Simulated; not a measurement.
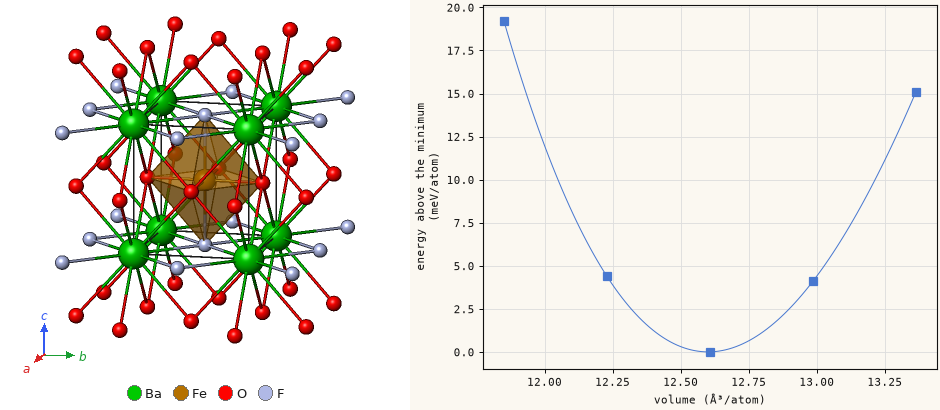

The picture above shows the energy above the minimum against volume for BaFeO₂F, space group P4/mmm (No. 123). The conventional cell is drawn beside the plot.

Structure:
```xyz
5
Lattice="3.8341 0.0000 0.0000 0.0000 3.8341 0.0000 0.0000 0.0000 4.2881" Properties=species:S:1:pos:R:3 pbc="T T T"
Ba    0.0000    0.0000    0.0000
Fe    1.9171    1.9171    2.1440
O     1.9171    0.0000    2.1440
O     0.0000    1.9171    2.1440
F     1.9171    1.9171    0.0000
```

Method: third-order Birch-Murnaghan fit to density functional energies at scaled volumes of the given relaxed cell, shape and atoms relaxed at each volume (as far as symmetry leaves them free); energies count from the fitted minimum; plane waves with PAW datasets, Γ-centred k mesh. Level: PBEsol, collinear spin. The state reached is ferromagnetic.

```csv
setting,value
wave cutoff,420 eV
k mesh,10×10×8
occupations,Gaussian
smearing width,0.1 eV
```

From this curve and the settings, what does the calculation give for the pressure and largest moment at the same points?

The pressure falls from 8.82 GPa at volume 11.851 Å³/atom to −5.95 GPa at 13.364 Å³/atom, and changes sign near 12.60 Å³/atom. The largest moment rises from 2.70 μB at volume 11.851 Å³/atom to 3.05 μB at 13.364 Å³/atom.

```
volume (Å³/atom)  pressure (GPa)  largest moment (μB)
          11.851            8.82                 2.70
          12.229            3.95                 2.76
          12.607           -0.03                 2.85
          12.986           -3.26                 2.95
          13.364           -5.95                 3.05
```

Caveats: another magnetic order may lie lower.

Wall-clock times with 5 atoms in the input, where recorded: PBEsol fixed-volume relaxation (4 runs), 69 to 84 s each; PBEsol cell relaxation, 1.7 min. They ran on 2 threads of Arm Neoverse V2. Launch command: `dft run input.yaml --threads 2 --pin off --max-ram 5120MiB --backend cpu --events-out ev --progress --plain --runs-dir out`. This isn't a like-for-like benchmark. The hosts were shared with other jobs. The program was a development build.
